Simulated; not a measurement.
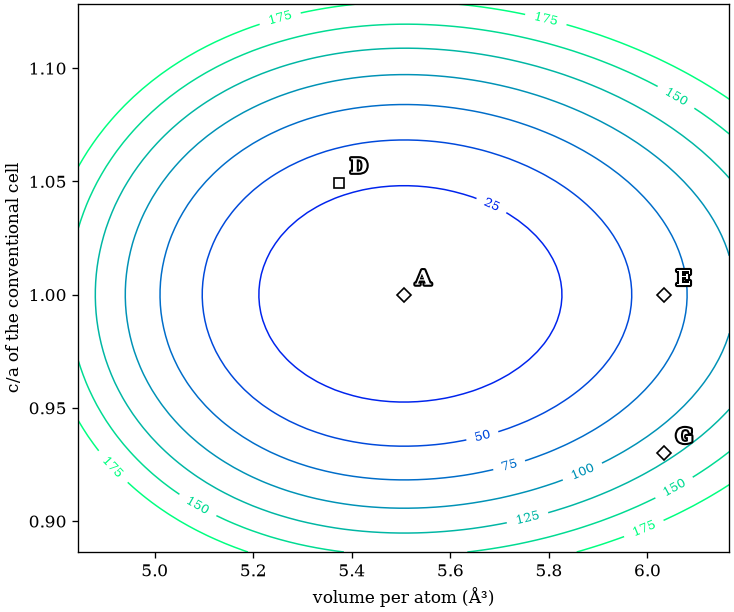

C (Fd-3m, No. 227; 2 atoms in the cell). The energy is mapped over volume and the cell's shape. Coordinates scanned: (1) volume per atom; (2) c/a of the conventional cell. Nothing is relaxed (symmetry fixes all fractional coordinates). The grid has 11 × 11 points. Points are written as (first, second). All energies are given in meV/atom relative to the lowest grid point. Level of theory: DFT LDA, scalar-relativistic, plane waves, PAW. Settings: cutoff 520 eV, k-mesh 12×12×12, gaussian smearing 0.05 eV, no spin polarisation.

In the figure: contour lines labelled in meV/atom (none above 175), lettered points. Between grid points the surface is interpolated.

Q: Is G the lowest point of the computed grid?

A: No. G lies 118 meV/atom above the lowest grid point, which is at (5.506 Å³, 1.000).

Q: What kind of point is each of A, D, E, G: minimum, saddle, maximum or slope?

A: A: minimum; D: on a slope; E: on a slope; G: on a slope. (In these two coordinates alone; a stationary point may lie a little off the grid point.)

PAW datasets: the set soft_1.

The run behind this (2 atoms in its input) took 2.5 min of wall time on one thread of Arm Neoverse V2. Command: `dft run input.yaml --threads 1 --pin off --max-ram 2048MiB --backend cpu --events-out ev --progress --plain --runs-dir out`. The host was shared, so the time is rough. The program was a development build.
